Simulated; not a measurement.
**GaBi (F-43m): test of the smearing width, by script**

A script is to give a test of the smearing width; the system is GaBi (F-43m).

All numbers are computed with the Python package of the program. Level of theory: DFT PBEsol, plane waves, PAW.

**1. The system**

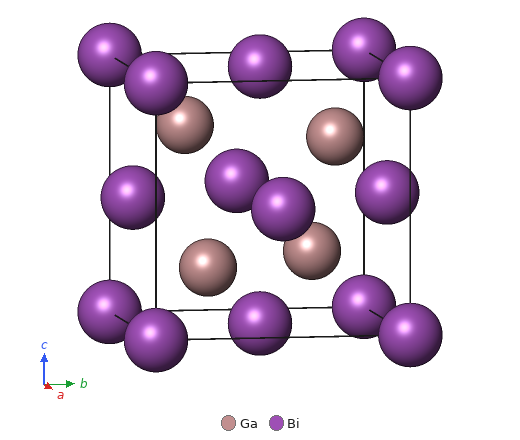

The starting structure, viewed slightly off an axis; gallium pink, bismuth purple. The cell is the conventional one. Atoms on cell faces are repeated.

The script holds or builds the structure itself.

**2. Script**

Contents of smear.py:

```python
"""How the energy of GaBi depends on the smearing."""

import logging
import sys

import dft as az

logging.basicConfig(stream=sys.stdout, format="%(levelname)s:%(name)s:%(message)s")
logger = logging.getLogger("calc")
logger.setLevel(logging.INFO)

system = (
    az.Lattice.of((0.0, 3.18266425, 3.18266425), (3.18266425, 0.0, 3.18266425), (3.18266425, 3.18266425, 0.0))
    .atom("Ga", (0.25, 0.25, 0.25))
    .atom("Bi", (0.0, 0.0, 0.0))
)

model = (
    system.calculation()
    .functional("pbesol")
    .kpoints(spacing=0.29)
    .basis(510)
    .stress()
)

rows = []
for value in [0.5, 0.3, 0.2, 0.1]:
    summary = model.occupations("methfessel_paxton", width=value).run(threads=1, backend="cpu").report
    rows.append((value, summary["free_energy_ev"] / len(summary["lattice"]["sites"]), summary["n_iterations"], sum(summary["stress_gpa"][i][i] for i in range(3)) / 3, summary["n_kpoints"]))

logger.info("  width (eV)   F/atom (eV)    iterations       P (GPa)      k-points")
for row in rows:
    logger.info(f"{str(row[0]):>12s}  {row[1]:12.5f}  {row[2]:12d}  {row[3]:12.3f}  {row[4]:12d}")

# differences from the last row
for row in rows[:-1]:
    shift = 1000 * (row[1] - rows[-1][1])
    logger.info(f"{row[0]}: {shift:+.2f} meV/atom" + ("  (within 5 meV)" if abs(shift) < 5 else ""))
```

**3. The calls as engine input**

The package turns the script's settings into the engine's input (first run):

```yaml
crystal:
  lattice:
    - [0.0, 3.18266425, 3.18266425]
    - [3.18266425, 0.0, 3.18266425]
    - [3.18266425, 3.18266425, 0.0]
  atoms:
    - { symbol: Ga, position: [0.25, 0.25, 0.25] }
    - { symbol: Bi, position: [0.0, 0.0, 0.0] }
basis:
  ecutwfc: 510.0
kpoints:
  mp_grid:
    kspacing: 0.29
hamiltonian:
  xc: pbesol
scf:
  occupations:
    method: methfessel_paxton
    width: 0.5
output:
  stress: true
```

**4. Launch**

On the command line:

```bash
$ python smear.py
```

Log:

```text
INFO:calc:  width (eV)   F/atom (eV)    iterations       P (GPa)      k-points
INFO:calc:         0.5   -7992.53245             7        -0.452            16
INFO:calc:         0.3   -7992.53121             7        -0.453            16
INFO:calc:         0.2   -7992.53042             6        -0.482            16
INFO:calc:         0.1   -7992.53006             6        -0.532            16
INFO:calc:0.5: -2.39 meV/atom  (within 5 meV)
INFO:calc:0.3: -1.15 meV/atom  (within 5 meV)
INFO:calc:0.2: -0.36 meV/atom  (within 5 meV)
```

Wall time 9.9 s (1 thread of Arm Neoverse V2, shared host); peak memory 0.4 GiB.

**5. Inputs of later runs**

The engine's inputs for the other runs:

Run 2, against run 1:

```diff
@@ -19 +19 @@
-    width: 0.5
+    width: 0.3
```

Run 3, against run 1:

```diff
@@ -19 +19 @@
-    width: 0.5
+    width: 0.2
```

Run 4, against run 1:

```diff
@@ -19 +19 @@
-    width: 0.5
+    width: 0.1
```

Lines on the test bed's own set-up are left out of the output.

**6. The runs side by side**

The 4 runs, in the order started:

| run | width (eV) | energy from run 4 (meV/atom) | the same at zero width (meV/atom) | pressure (GPa) | SCF cycles | CPU time (s) |
| --- | --- | --- | --- | --- | --- | --- |
| 1 | 0.5 | -2.39 | -2.03 | -0.45 | 7 | 2.6 |
| 2 | 0.3 | -1.15 | -0.54 | -0.45 | 7 | 2.3 |
| 3 | 0.2 | -0.36 | -0.04 | -0.48 | 6 | 2 |
| 4 | 0.1 | 0.00 | 0.00 | -0.53 | 6 | 2 |

Energies are free energies F = E - TS of the smeared occupations. 

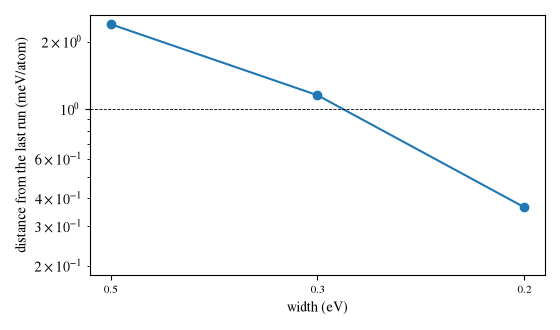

How far each run lies from the last one; the dashed line marks 1 meV/atom.

**7. Summary of results**

| quantity | value |
| --- | --- |
| runs compared | 4 |
| last run but one, from the last | -0.36 meV/atom |
| within 5 meV/atom of the last run from | 0.5 |

Going from 0.1 to 0.5 eV changes F by -2.4 meV an atom. This scheme is built to cancel the term in the square of the width, so the shifts stay small and are partly the mesh's error. The pressure moves from -0.53 to -0.45 GPa. What to keep in mind:
- The mesh is modest for a metal, so energies can be off by several to tens of meV an atom and pressures by half a GPa or more; differences at equal mesh fare better.
- The narrowest width needs the finest mesh, so the last row is no converged reference.
- Pressure is positive in compression.
- Spin-orbit coupling, which matters for elements this heavy, is left out.
- This cell is a computed structure, which may not be the phase found in nature.
